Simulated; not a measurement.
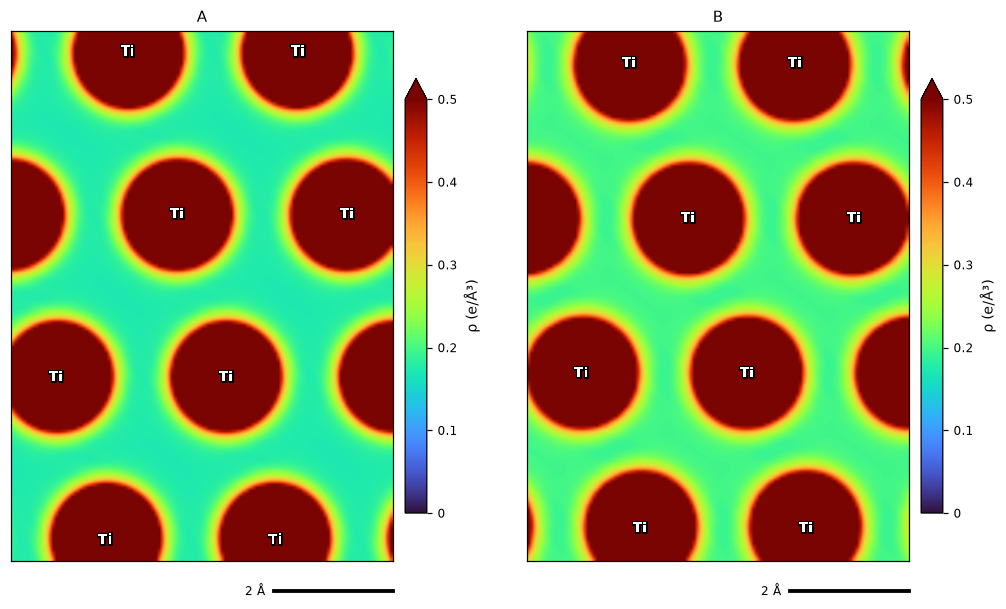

Ti. The valence electron density of two cells that differ in size and shape, on the (100) plane of each (indices in the axes of the calculation cell), at one length scale and on one colour scale: A has 18.1 Å³ an atom and B 16.8.

Space group I4/mmm; computed without spin polarisation.

Computed with an electronic-structure code, DFT r2SCAN, scalar-relativistic, plane waves, PAW.

The density is the valence pseudo-density of a PAW calculation; it isn't the true density close to the nuclei.

The larger cell:

```cif
data_structure
_symmetry_space_group_name_H-M 'P 1'
_symmetry_Int_Tables_number 1
_cell_length_a 2.8638
_cell_length_b 2.8638
_cell_length_c 2.8638
_cell_angle_alpha 106.815
_cell_angle_beta 110.815
_cell_angle_gamma 110.815
_cell_volume 18.05
loop_
_atom_site_label
_atom_site_type_symbol
_atom_site_fract_x
_atom_site_fract_y
_atom_site_fract_z
_atom_site_occupancy
Ti1 Ti 0.00000 0.00000 0.00000 1
```

The smaller cell: a = 2.793 Å, b = 2.793 Å, c = 2.793 Å, α = 110.83°, β = 108.79°, γ = 108.79°.

> What does the compression do to the bonding and the properties?

From the larger cell to the smaller, the shortest Ti–Ti contact goes from 2.86 to 2.79 Å, and the density at its midpoint from 0.18 to 0.19 e/Å³; the pressure goes from −4.8 to 3.1 GPa.

Run times: of two timed runs behind this (r2SCAN single point), the shorter took 37 s of wall time and the longer 39 s, on one thread of Arm Neoverse V1. Launch command: `dft run input.yaml --threads 1 --pin off --max-ram 2560MiB --backend cpu --events-out ev --progress --plain --runs-dir out`. The hosts were shared with other jobs. The program was a development build.
